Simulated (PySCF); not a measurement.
**Si: charges calculation**

The run: charges calculation of Si (Fd-3m, 2 atoms in the cell). Method and program: Hartree-Fock of a periodic cell in Gaussian orbitals, HF, pob-tzvp-rev2 (all-electron), no spin polarisation (PySCF 2.14.0).

The structure derives from a Materials Project entry.

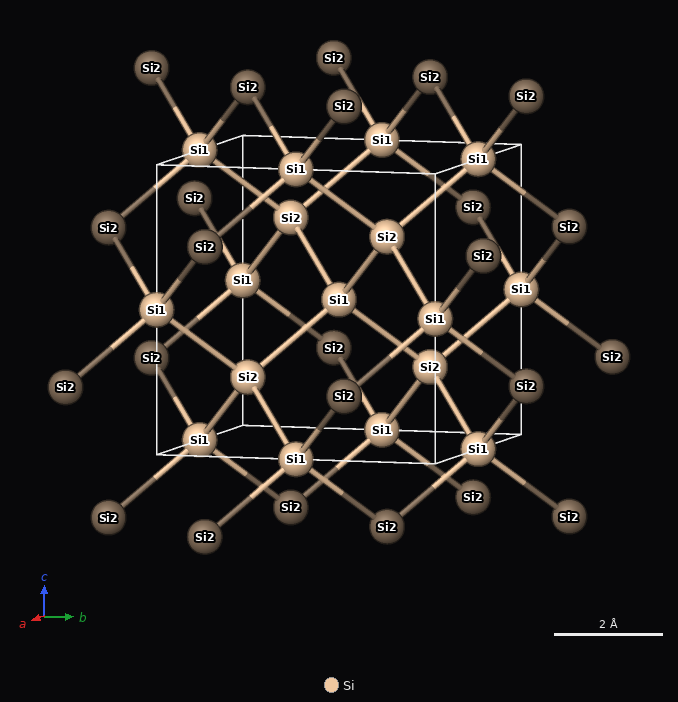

*The structure as given in the input (ball-and-stick view of the cell 4 times as large as that of the calculation, set on its symmetry axes, seen slightly off an axis; neighbours outside the cell are drawn fainter; atoms are numbered from 1 in the order of the input).*

**Input**
```python
import json
import numpy as np
from pyscf.pbc import gto, scf, dft, df

cell = gto.Cell()
cell.basis = 'pob-tzvp-rev2'
cell.fromfile('POSCAR', format='poscar')
cell.exp_to_discard = 0.1
cell.precision = 1e-08
cell.max_memory = 5040  # MB
cell.verbose = 4
cell.build()

res = {}
kpts = cell.make_kpts([2, 2, 2])
mf = scf.KRHF(cell, kpts, exxdiv='ewald')
mf = mf.density_fit()
mf.with_df._cderi = 'cderi.h5'  # three-centre integrals saved by an earlier run on this cell, basis and mesh
mf.conv_tol = 1e-07
mf.max_cycle = 60

mf.kernel()
res.update(converged=bool(mf.converged), e_tot=mf.e_tot, nelec=cell.nelectron, nao=cell.nao, mesh=list(map(int, cell.mesh)), a=cell.lattice_vectors().tolist(), coords=cell.atom_coords().tolist(),
           mo_energy=[np.real(x).tolist() for x in mf.mo_energy], mo_occ=[np.real(x).tolist() for x in mf.mo_occ])
res.update(kpts=cell.get_scaled_kpts(kpts).tolist())
res['parts'] = {k: float(np.real(v)) for k, v in mf.scf_summary.items() if np.isscalar(v)}
json.dump(res, open('results.json', 'w'))
if not mf.converged:
    raise SystemExit('SCF not converged')

print('levels (eV)')
for i, kp in enumerate(res['kpts'][:40]):
    print('k %7.4f %7.4f %7.4f  ' % tuple(kp), ' '.join('%.3f' % (x * 27.211386) for x in res['mo_energy'][i][:19]))

# Mulliken populations
dm, s = np.asarray(mf.make_rdm1()), np.asarray(mf.get_ovlp())
sites = cell.aoslice_by_atom()[:, 2:]
tot = np.einsum('kij,kji->i', dm, s).real / len(kpts)
res['mulliken'] = [cell.atom_charge(i) - tot[a0:a1].sum() for i, (a0, a1) in enumerate(sites)]
print('Mulliken charges', np.round(res['mulliken'], 5))
res['meta_lowdin'] = mf.mulliken_meta()[1].tolist()
res['done'] = True
json.dump(res, open('results.json', 'w'))
```

**File POSCAR**
```
Si
1.0
    0.0000000000      2.7218511865      2.7218511865
    2.7218511865      0.0000000000      2.7218511865
    2.7218511865      2.7218511865      0.0000000000
Si
2
Direct
    0.5000000000      0.5000000000      0.5000000000
    0.7500000000      0.7500000000      0.7500000000
```

Run on 4 threads of Intel Xeon @ 2.50GHz (Skylake/Cascade Lake), 189 GiB of memory available, shared host.

Launched with:
```bash
OMP_NUM_THREADS=4 python -u run.py > log
```

**Output**
```
Discarded 0 diffused primitive functions, 0 contracted functions

******** <class 'pyscf.pbc.scf.khf.KRHF'> ********
method = KRHF
initial guess = minao
damping factor = 0
level_shift factor = 0
DIIS = <class 'pyscf.scf.diis.CDIIS'>
diis_start_cycle = 1
diis_space = 8
diis_damp = 0
SCF conv_tol = 1e-07
SCF conv_tol_grad = None
SCF max_cycles = 60
direct_scf = True
direct_scf_tol = 1e-13

******** PBC SCF flags ********
N kpts = 8
Exchange divergence treatment (exxdiv) = ewald
    madelung (= occupied orbital energy shift) = 0.2228450747845856
    Total energy shift due to Ewald probe charge = -1/2 * Nelec*madelung = -3.11983104698
DF object = <pyscf.pbc.df.df.GDF object>
Set gradient conv threshold to 0.000316228

******** <class 'pyscf.pbc.df.rsdf_builder._RSNucBuilder'> ********
mesh = [13 13 13] (2197 PWs)
ke_cutoff = 13.429992124322453
omega = 0.4626009661052005
exclude_d_aux = False
exclude_dd_block = True
j2c_eig_always = False
has_long_range = True
init E= -578.88221926367
  HOMO = 0.377923022247  LUMO = 0.42765025723  gap/eV = 1.35315
cycle= 1 E= -577.8210784312  delta_E= 1.06  |g|= 0.558  |ddm|= 6.99
  HOMO = 0.174372765466  LUMO = 0.484685558332  gap/eV = 8.44404
cycle= 2 E= -577.834715067505  delta_E= -0.0136  |g|= 0.157  |ddm|= 0.615
  HOMO = 0.171710926005  LUMO = 0.487883597122  gap/eV = 8.60350
cycle= 3 E= -577.836005701373  delta_E= -0.00129  |g|= 0.0461  |ddm|= 0.188
  HOMO = 0.169857946232  LUMO = 0.488997681205  gap/eV = 8.68423
cycle= 4 E= -577.836154737758  delta_E= -0.000149  |g|= 0.00407  |ddm|= 0.0866
  HOMO = 0.16973179734  LUMO = 0.488990197611  gap/eV = 8.68746
cycle= 5 E= -577.83615619257  delta_E= -1.45e-06  |g|= 0.000308  |ddm|= 0.0104
  HOMO = 0.169727199933  LUMO = 0.488987533956  gap/eV = 8.68752
cycle= 6 E= -577.836156201588  delta_E= -9.02e-09  |g|= 5e-05  |ddm|= 0.000852
  HOMO = 0.169727969648  LUMO = 0.488987432136  gap/eV = 8.68749
```

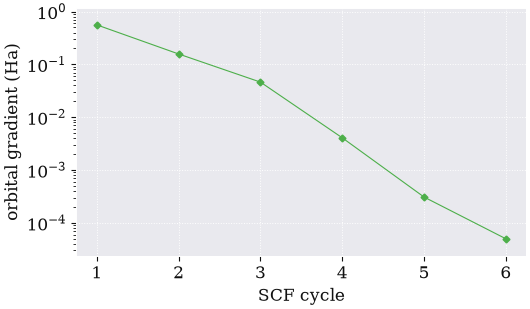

*Convergence of the self-consistent field: orbital gradient against the SCF cycle.*

The residual falls at every step.

```
Extra cycle  E= -577.836156202009  delta_E= -4.21e-10  |g|= 2.38e-05  |ddm|= 0.000162
converged SCF energy = -577.836156202009
levels (eV)
k  0.0000  0.0000  0.0000   -1858.069 -1858.069 -154.081 -154.066 -102.542 -102.542 -102.542 -102.521 -102.521 -102.521 -11.068 4.619 4.619 4.619 15.409 15.409 15.409 17.206 22.256
k  0.0000  0.0000  0.5000   -1858.070 -1858.069 -154.078 -154.071 -102.543 -102.543 -102.537 -102.522 -102.519 -102.519 -7.844 -3.809 3.259 3.259 14.477 16.534 16.534 25.283 25.834
k -0.0000  0.5000  0.0000   -1858.070 -1858.069 -154.078 -154.071 -102.543 -102.543 -102.537 -102.522 -102.519 -102.519 -7.844 -3.809 3.259 3.259 14.477 16.534 16.534 25.283 25.834
k  0.0000  0.5000  0.5000   -1858.069 -1858.069 -154.075 -154.075 -102.544 -102.544 -102.529 -102.529 -102.520 -102.520 -5.228 -5.228 1.323 1.323 13.306 13.306 24.798 24.798 26.170
k  0.5000 -0.0000 -0.0000   -1858.070 -1858.069 -154.078 -154.071 -102.543 -102.543 -102.537 -102.522 -102.519 -102.519 -7.844 -3.809 3.259 3.259 14.477 16.534 16.534 25.283 25.834
k  0.5000  0.0000  0.5000   -1858.069 -1858.069 -154.075 -154.075 -102.544 -102.544 -102.529 -102.529 -102.520 -102.520 -5.228 -5.228 1.323 1.323 13.306 13.306 24.798 24.798 26.170
k  0.5000  0.5000  0.0000   -1858.069 -1858.069 -154.075 -154.075 -102.544 -102.544 -102.529 -102.529 -102.520 -102.520 -5.228 -5.228 1.323 1.323 13.306 13.306 24.798 24.798 26.170
k  0.5000  0.5000  0.5000   -1858.070 -1858.069 -154.078 -154.071 -102.543 -102.543 -102.537 -102.522 -102.519 -102.519 -7.844 -3.809 3.259 3.259 14.477 16.534 16.534 25.283 25.834
Mulliken charges [ 0. -0.]
 ** Mulliken pop on meta-lowdin orthogonal AOs **
 ** Mulliken pop  **
pop of  0 Si 1s           2.00000
pop of  0 Si 2s           1.99991
pop of  0 Si 3s           1.10461
pop of  0 Si 4s           0.00039
pop of  0 Si 5s           0.00028
pop of  0 Si 2px          1.99992
pop of  0 Si 2py          1.99992
pop of  0 Si 2pz          1.99992
pop of  0 Si 3px          0.94864
pop of  0 Si 3py          0.94864
pop of  0 Si 3pz          0.94864
pop of  0 Si 4px          0.00154
pop of  0 Si 4py          0.00154
pop of  0 Si 4pz          0.00154
pop of  0 Si 5px          0.00057
pop of  0 Si 5py          0.00057
pop of  0 Si 5pz          0.00057
pop of  0 Si 3dxy         0.01424
pop of  0 Si 3dyz         0.01424
pop of  0 Si 3dz^2        0.00002
pop of  0 Si 3dxz         0.01424
pop of  0 Si 3dx2-y2      0.00002
pop of  1 Si 1s           2.00000
pop of  1 Si 2s           1.99991
pop of  1 Si 3s           1.10461
pop of  1 Si 4s           0.00039
pop of  1 Si 5s           0.00028
pop of  1 Si 2px          1.99992
pop of  1 Si 2py          1.99992
pop of  1 Si 2pz          1.99992
pop of  1 Si 3px          0.94864
pop of  1 Si 3py          0.94864
pop of  1 Si 3pz          0.94864
pop of  1 Si 4px          0.00154
pop of  1 Si 4py          0.00154
pop of  1 Si 4pz          0.00154
pop of  1 Si 5px          0.00057
pop of  1 Si 5py          0.00057
pop of  1 Si 5pz          0.00057
pop of  1 Si 3dxy         0.01424
pop of  1 Si 3dyz         0.01424
pop of  1 Si 3dz^2        0.00002
pop of  1 Si 3dxz         0.01424
pop of  1 Si 3dx2-y2      0.00002
 ** Mulliken atomic charges  **
charge of    0Si =      0.00000
charge of    1Si =     -0.00000
```

**Key numbers**

| quantity | value |
| --- | --- |
| outcome | converged |
| space group (tolerance 0.01 Å) | Fd-3m (227) |
| electrons in bands | 28 |
| free energy | −15723.7228 eV |
| total energy | −15723.7228 eV |
| Fermi energy | 4.619 eV |
| gap on the k-point mesh | 8.69 eV |
| wall time | 35 s (CPU time 67 s) |
| peak memory | 0.39 GiB |

**Remarks**

Points of doubt noted for this run: coarse mesh. The k-point mesh may be coarse for a cell of this size, so the results may not be converged.
